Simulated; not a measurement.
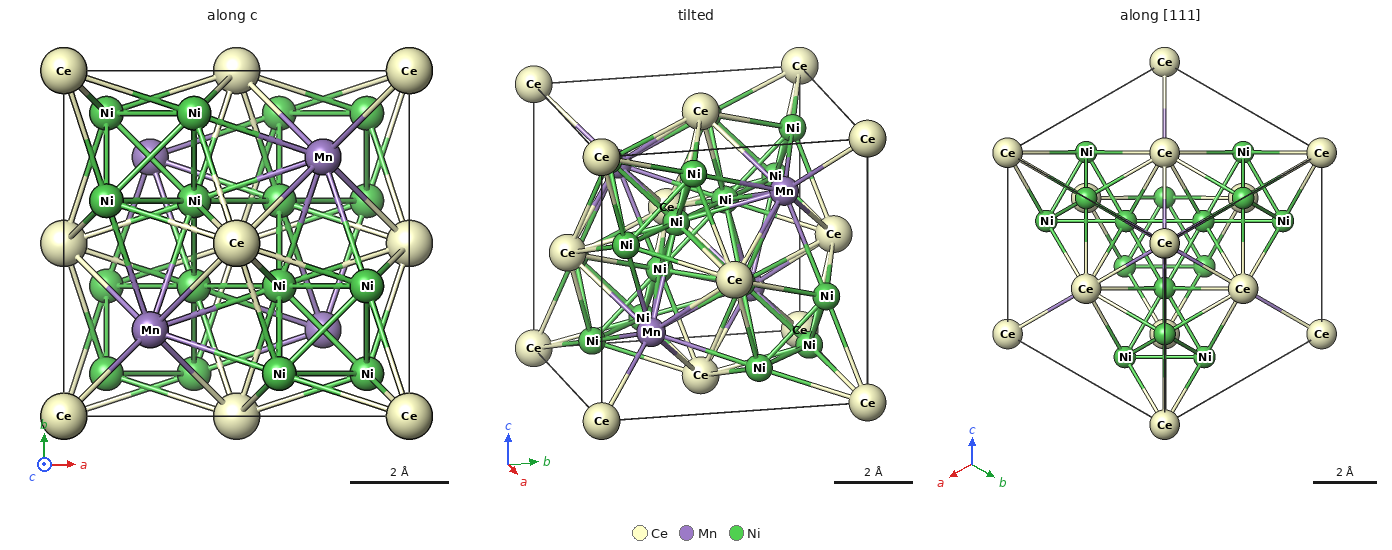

Ball-and-stick representation of a periodic structure, projected along the c axis, slightly off an axis and along [111]. The frame is the conventional unit cell; atoms at its boundary are shown with their periodic copies.

The bonds drawn are Ce–Mn up to 3.36 Å, Ce–Ni up to 3.28 Å, Mn–Ni up to 3.21 Å, Ni–Ni up to 2.76 Å (cut-off distances).

**Find the formula by counting the atoms in the cell.**

CeMnNi₄. The cell holds 4 Ce, 4 Mn, 16 Ni, counting shared atoms by their share.

**State the lattice type.**

Face-centred cubic.

**What is Ni bonded to?**

Six Ni, three Ce and three Mn (about 2.5 Å to Ni, 2.9 Å to Ce, 2.9 Å to Mn).

**What kind of network do the bonds form?**

The bonds build a three-dimensional framework.

Origin of the cell: a structure listed in the Materials Project. Earlier steps of the study, as a rule a relaxation of our own, may have changed the cell and positions, so they can lie some per cent off the listed ones. It went into a calculation with the program.

At this level of theory the run's own cell isn't at rest (stretched, at -5 GPa), so its distances can differ from those at equilibrium, the more so the softer the solid.

Run time: the PBE+U single point behind this (6 atoms in its input) needed 15 s on 4 threads of Arm Neoverse V2, with a peak memory of 0.52 GiB. The command was `dft run input.yaml --threads 4 --pin off --max-ram 7168MiB --backend cpu --events-out ev --progress --plain --runs-dir out`. The host was shared with other jobs. The program was a development build.
